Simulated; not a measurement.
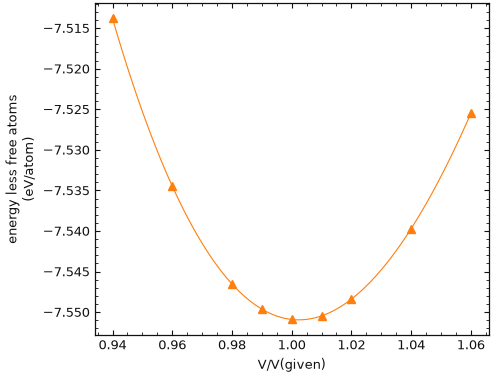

The plot gives the computed energy less free atoms against V/V(given) for MoSe₂, space group R3m (No. 160).

Structure:
```xyz
3
Lattice="1.6460 0.9503 6.4640 -1.6460 0.9503 6.4640 0.0000 -1.9006 6.4640" Properties=species:S:1:pos:R:3 pbc="T T T"
Mo    0.0000    0.0000   12.9286
Se    0.0000    0.0000    4.8551
Se    0.0000    0.0000    8.0806
```

Method: periodic Kohn-Sham DFT of a crystal at fixed atoms, scaled to the stated factor times the given cell; pressure positive in compression, energy less spherical unpolarised free atoms. Level: LDA.

```tsv
setting	value
method	all-electron LAPW
relativity	scalar
k mesh	13×13×13
occupations	Fermi–Dirac
smearing width	0.08 eV
basis error target	1 (meV/atom)
nucleus	Gaussian
```

V(given) is 20.22 Å³/atom.

From this curve and the settings, what does the calculation give for the pressure at the same points?

The pressure falls from 10.0 GPa at V/V(given) 0.94 to −6.7 GPa at 1.06, and changes sign near 1.00.

```json
{"V/V(given)": "0.94", "pressure (GPa)": "10.0"}
{"V/V(given)": "0.96", "pressure (GPa)": "6.4"}
{"V/V(given)": "0.98", "pressure (GPa)": "3.2"}
{"V/V(given)": "0.99", "pressure (GPa)": "1.7"}
{"V/V(given)": "1.00", "pressure (GPa)": "0.3"}
{"V/V(given)": "1.01", "pressure (GPa)": "-1.0"}
{"V/V(given)": "1.02", "pressure (GPa)": "-2.3"}
{"V/V(given)": "1.04", "pressure (GPa)": "-4.6"}
{"V/V(given)": "1.06", "pressure (GPa)": "-6.7"}
```

Note: the atomic fractions, and in a volume scan the shape, are frozen while scaling, which makes layered, chain and framework solids too stiff.

Cost: 9 timed runs behind this (inputs of 3 atoms) needed 3.7 to 4.1 min of wall time each (median 3.9 min), on one thread of Intel Xeon Platinum 8488C (Sapphire Rapids). Launch command: `dft run input.yaml --threads 1 --pin off --max-ram 6144MiB --backend cpu --events-out ev --progress --plain --runs-dir out`. The hosts were shared, and the program was a development build.
